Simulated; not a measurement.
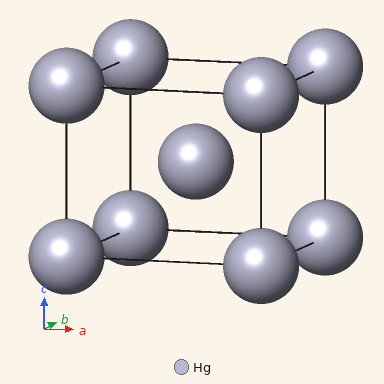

A spheres-only picture of a crystal structure, seen slightly off an axis. Atoms at the boundary of the conventional unit cell (the box) are drawn once for each face, edge or corner they touch.

In words:

The element is mercury. It is body-centred tetragonal, space group I4/mmm (No. 139). The cell holds two atoms. About every Hg there are ten Hg.

The structure comes from a structure listed in the Materials Project. The cell was then strained or its atoms displaced on purpose. It was run through an electronic-structure code as a DFT input.

The PBE single point behind this took 14 s on one thread (processor not recorded). The program was a development build.
